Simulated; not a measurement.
Single-point calculation, with input and output: TiS₂

TiS₂ (3 atoms in the cell), computed with DFT, r2SCAN, PAW with the program's default frozen-core files, scalar-relativistic; levels at fixed fractional wave vectors of a strained or displaced cell, no spin polarisation.

The structure derives from an entry of the Crystallography Open Database. It belongs to a series of runs on one base structure; here: film at in-plane strain -0.005.

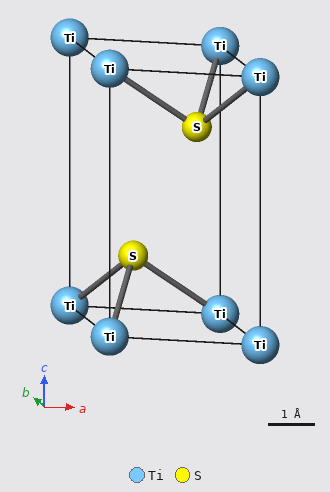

Fig. 1: The structure (ball-and-stick view of the cell of the calculation, seen slightly off an axis). Near neighbours in the crystal (not all of them lie inside the picture): Ti has 6 S at 2.42 Å; S has 3 Ti at 2.42 Å.

Input file
```yaml
crystal:
  lattice:
    - [3.40570945909, 0.0, 0.0]
    - [-1.70285472955, 2.94943090948, 0.0]
    - [0.0, 0.0, 5.9808806327]
  atoms:
    - { symbol: Ti, position: [0.0, 0.0, 0.0] }
    - { symbol: S, position: [0.333333333333, 0.666666666667, 0.23560113118] }
    - { symbol: S, position: [0.666666666667, 0.333333333333, 0.76439886882] }
kpoints:
  mp_grid: { grid: [10, 10, 6] }
scf:
  occupations: { method: fixed }
  convergence: { dr2_threshold: 1.0e-10 }
hamiltonian:
  xc: r2scan
  pseudopotentials: { kind: paw }
output:
  forces: true
  stress: true
  eigenstates:
    kpoints:
      - [0.0, 0.0, 0.0]
      - [0.5, -0.5, 0.5]
      - [0.0, 0.5, 0.5]
      - [0.5, 0.0, -0.5]
      - [0.0, 0.0, 0.5]
      - [-0.138688111, 0.069343779, 6.6e-08]
      - [-0.069344332, -0.069343779, 6.6e-08]
      - [-0.069344332, 0.138688111, -6.6e-08]
      - [-0.5, 0.0, 0.0]
      - [-0.5, 0.5, 0.0]
      - [0.0, -0.5, 0.0]
  eigenvalues: true
```

Hardware: 1 thread of Arm Neoverse V1, 112 GiB of memory available, shared host.

Launched with:
```bash
dft run input.yaml --threads 1 --pin off --max-ram 3072MiB --backend cpu --events-out ev --progress --plain --runs-dir out
```

Log
```
Engine: dft, aarch64-unknown-linux-gnu
Pseudopotentials: kind: paw
Pseudopotential: Ti, paw, valence charge 12, recommended cutoff 500 eV (meta_gga), Ti.paw
Pseudopotential: S, paw, valence charge 6, recommended cutoff 500 eV (meta_gga), S.paw
Functional definition: r2SCAN
  parameter k0 = 0.174
  parameter k1 = 0.065
  parameter a1 = 4.9479
  exchange = r2scan_x(k0 = k0, k1 = k1, a1 = a1)
  correlation = r2scan_c
Crystal: 3 atoms, lattice volume = 60.077 Å³
Basis set: ecut = 500 eV, 1545 PW (Γ), exchange–correlation on 100×100×180 points (64 copies of the dense FFT grid, shifted against one another)
Bands: 16, of which v1, the nominal top of the filled ones, is band 12 counted from 1 (11 counted from 0)
Symmetry: 12 space group operations
Space group: P-3m1 (ITA 164), of the structure as read, at distance tolerance 3.9e-5 Å
k-points: 72 of 600
Non-local potential: Ti, projectors of the file, l = 0: 3, l = 1: 2, l = 2: 3, l = 3: 1
Non-local potential: S, projectors of the file, l = 0: 2, l = 1: 2, l = 2: 2
PAW form: soft (Blöchl's): semilocal exchange-correlation on the pseudo side does not see the compensation charge
PAW frozen core: Ti, regenerated for the run's functional (the file was generated under x = pbe(κ = 0.804, μ = 0.2195149727645171), c = pbe(β = 0.06672455060314922))
PAW frozen core: S, regenerated for the run's functional (the file was generated under x = pbe(κ = 0.804, μ = 0.2195149727645171), c = pbe(β = 0.06672455060314922))
PAW one-centre angular grid: Ti, 590 points (default); XC on 160 Gauss nodes
PAW one-centre angular grid: S, 302 points (default); XC on 160 Gauss nodes
Initial density: superposition of atomic densities (neutral atoms: chi_scale 0, normalization atom), corrected by the library's trained network
Initial wavefunctions: pseudopotential atomic-orbital guess
Functional: x = r2scan, c = r2scan; τ floored in thin density (d = 2e-4 eV/Å³)
SCF iter   1: F=—  HF=-4320.520166 eV  |F-HF|=—  |Δ(HF+E_count)|=         —  Δρ=2.09e-2  dr2=4.69e-1  dr2_τ=4.44e-2  ethr=1.77e-3  ⟨swp⟩=4.8  Hψ=5692  notcnv=0  defer=99
preconditioner: auto → none  [insulator: Δε(μ)=0.411 eV  Ē_g=7.741 eV  n_scr=10 (ndim 8)  ℏωp=19.2 eV  f_vac=0.021  ε∞_Penn≈7.1]
SCF iter   2: F=—  HF=-4320.889469 eV  |F-HF|=—  |Δ(HF+E_count)|=   3.69e-1  Δρ=5.39e-2  dr2=3.60e0  dr2_τ=1.25e-1  ethr=1.77e-3  ⟨swp⟩=2.7  Hψ=2881  notcnv=0  defer=110  recentre
SCF iter   3: F=—  HF=-4320.514067 eV  |F-HF|=—  |Δ(HF+E_count)|=   3.75e-1  Δρ=6.91e-3  dr2=4.22e-2  dr2_τ=6.85e-4  ethr=1.77e-3  ⟨swp⟩=3.3  Hψ=2452  notcnv=0  defer=82
SCF iter   4: F=—  HF=-4320.511057 eV  |F-HF|=—  |Δ(HF+E_count)|=   3.01e-3  Δρ=4.59e-3  dr2=2.29e-2  dr2_τ=7.38e-4  ethr=1.76e-4  ⟨swp⟩=2.6  Hψ=2404  notcnv=0  defer=126
SCF iter   5: F=—  HF=-4320.508372 eV  |F-HF|=—  |Δ(HF+E_count)|=   2.68e-3  Δρ=1.56e-3  dr2=2.91e-3  dr2_τ=2.20e-5  ethr=9.53e-5  ⟨swp⟩=2.0  Hψ=1425  notcnv=0  defer=144
SCF iter   6: F=—  HF=-4320.508010 eV  |F-HF|=—  |Δ(HF+E_count)|=   3.62e-4  Δρ=2.62e-4  dr2=5.92e-5  dr2_τ=9.38e-7  ethr=1.21e-5  ⟨swp⟩=2.0  Hψ=1525  notcnv=0  defer=144
SCF iter   7: F=—  HF=-4320.508008 eV  |F-HF|=—  |Δ(HF+E_count)|=   1.87e-6  Δρ=9.64e-5  dr2=8.77e-6  dr2_τ=3.77e-7  ethr=2.47e-7  ⟨swp⟩=2.7  Hψ=1995  notcnv=0  defer=49
SCF iter   8: F=—  HF=-4320.508005 eV  |F-HF|=—  |Δ(HF+E_count)|=   2.30e-6  Δρ=2.65e-5  dr2=7.49e-7  dr2_τ=3.82e-9  ethr=3.66e-8  ⟨swp⟩=1.9  Hψ=1272  notcnv=0
SCF iter   9: F=—  HF=-4320.508007 eV  |F-HF|=—  |Δ(HF+E_count)|=   1.87e-6  Δρ=6.07e-6  dr2=4.23e-8  dr2_τ=2.26e-10  ethr=3.12e-9  ⟨swp⟩=1.9  Hψ=1250  notcnv=0
SCF iter  10: F=—  HF=-4320.508007 eV  |F-HF|=—  |Δ(HF+E_count)|=   4.17e-9  Δρ=6.54e-7  dr2=5.61e-10  dr2_τ=5.65e-12  ethr=1.76e-10  ⟨swp⟩=2.5  Hψ=1630  notcnv=0
SCF iter  11: F=-4320.508007 eV  HF=-4320.508007 eV  |F-HF|=5.46e-12  |Δ(HF+E_count)|=  6.37e-12  Δρ=6.05e-8  dr2=1.90e-12  dr2_τ=2.08e-13  ethr=1.00e-12  ⟨swp⟩=5.9  Hψ=4927  notcnv=0
SCF 1 converged in 11 iterations: F = -4320.508007 eV  dr2 = 1.90e-12
  greatest PAW one-centre occupation: 1.000 electrons in one spin orbital (limit 2), on the Ti atom at site 0 (counted from 0), in its partial waves of l = 1
```

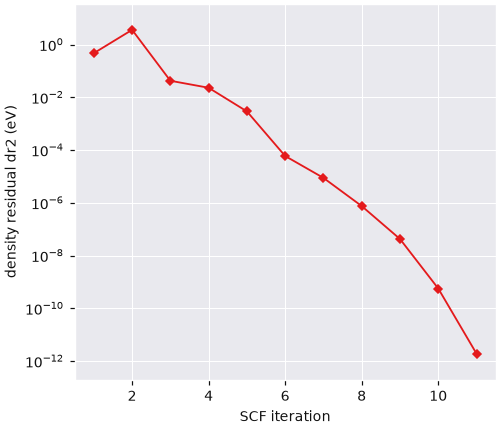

Fig. 2: Convergence of the self-consistent field: density residual dr2 against the SCF iteration. The residual comes down, with one marked jump up, by a factor of about 8, at step 2.

```
NSCF: frozen V_eff on 11 k-points
SCF converged after 11 iterations
Free energy (F): -4320.508007 eV
Harris-Foulkes:  -4320.508007 eV  (|F-HF|=5.46e-12)
Internal energy: -4320.508007 eV  (E = F + TS)
E sigma→0 (E₀):  -4320.508007 eV
Fermi energy:    7.035741 eV
--- Per-component energies (eV) ---
  E_band       = -250.785301
  E_kinetic    = 485.380191
  E_local      = -1721.686731  (includes V_loc(G=0)·N_el)
  E_nonlocal   = 61.394613
  E_hartree    = 708.472321
  E_xc         = -277.498150
  E_vxc        = -323.126927  (∫ρ·V_xc dr)
  E_paw        = -2274.158069  (= ΣΔE_a)
  E_vpaw       = -187.663570  (= ΣTr[D̂ρ^β])
  E_aug_tail   = 0.000094  (compensation charges beyond the density's cutoff)
  E_vtau       = 17.972369  (kinetic-family band-sum trace: ∫τ·v_τ [+ j·A + Jᵃ·Aᵃ] dr)
  E_ewald      = -1301.939286
  E_core_change = -0.472991  (= ΣΔE_core)
  E_smearing   = -0.000000  (= −TS)
  E_closure    = 0.000000  (closes the sum)
  Σ components = -4320.508007   (vs F -4320.508007, Δ=0.00e0)
--- Forces (eV/Å), atoms counted from 1 ---
  atom   1  Ti     0.00000000    -0.00000000     0.00000000
  atom   2  S      0.00000000    -0.00000000    -0.00009570
  atom   3  S     -0.00000000     0.00000000     0.00009570
  max |Σ_I F_I| component: 1.85e-17 eV/Å
--- Stress (GPa, compression-positive) ---
        1.055424      -0.000000       0.000000
       -0.000000       1.055424      -0.000000
       -0.000000       0.000000      -0.004534
  P = ⅓ Tr σ = 0.7021 GPa (7.021 kbar)
--- Band table (eV; the first three rows and the last of 72) ---
  k-point 0: bands = ["-53.0874", "-28.2508", "-28.1998", "-28.1998", "-7.3101", "-5.7200", "1.7216", "4.0186", "4.0186", "6.5939", "7.0357", "7.0357", "7.6439", "7.6439", "8.1756", "10.7924"]
  k-point 1: bands = ["-53.0874", "-28.2508", "-28.1998", "-28.1998", "-7.2667", "-5.7978", "1.9293", "4.0238", "4.0238", "6.1179", "7.0127", "7.0127", "7.6420", "7.6420", "8.3852", "10.8335"]
  k-point 2: bands = ["-53.0874", "-28.2508", "-28.1998", "-28.1998", "-7.1654", "-5.9654", "2.4495", "4.0345", "4.0345", "5.2409", "6.9677", "6.9677", "7.6378", "7.6378", "8.6299", "10.9161"]
  k-point 71: bands = ["-53.0737", "-28.3044", "-28.2784", "-28.2199", "-5.4523", "-5.4312", "2.4080", "2.5265", "3.2161", "4.0124", "4.6246", "4.6936", "8.3342", "8.6807", "8.8526", "10.4394"]
```

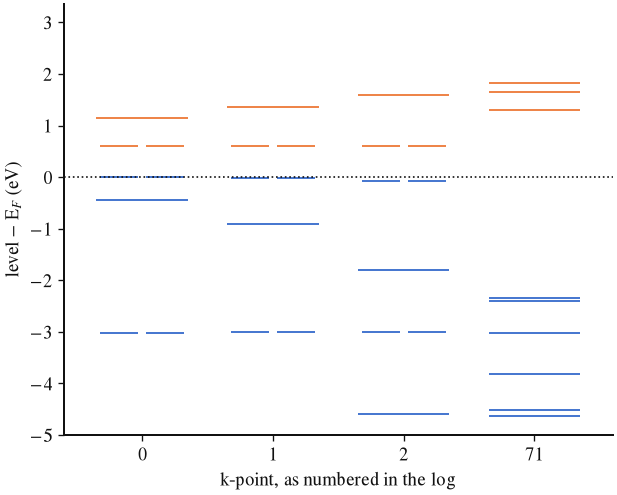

Fig. 3: Kohn–Sham levels near the Fermi level (dotted) at the few k-points that the log prints; levels within 0.02 eV of each other stand side by side. Among these points the highest filled and lowest empty levels are 0.60 eV apart; the gap on the full mesh, 0.15 eV, has an edge at a point that isn't printed.

Results in brief

| quantity | value |
| --- | --- |
| outcome | converged |
| space group (tolerance 0.01 Å) | P-3m1 (164) |
| electrons treated | 24 |
| free energy | −4320.5080 eV |
| Fermi energy | 7.036 eV |
| gap on the k-point mesh | 0.15 eV |
| pressure | 0.70 GPa |
| largest force (length of the vector) | under 0.001 eV/Å |
| wall time | 16 s |
| peak memory | 0.48 GiB |
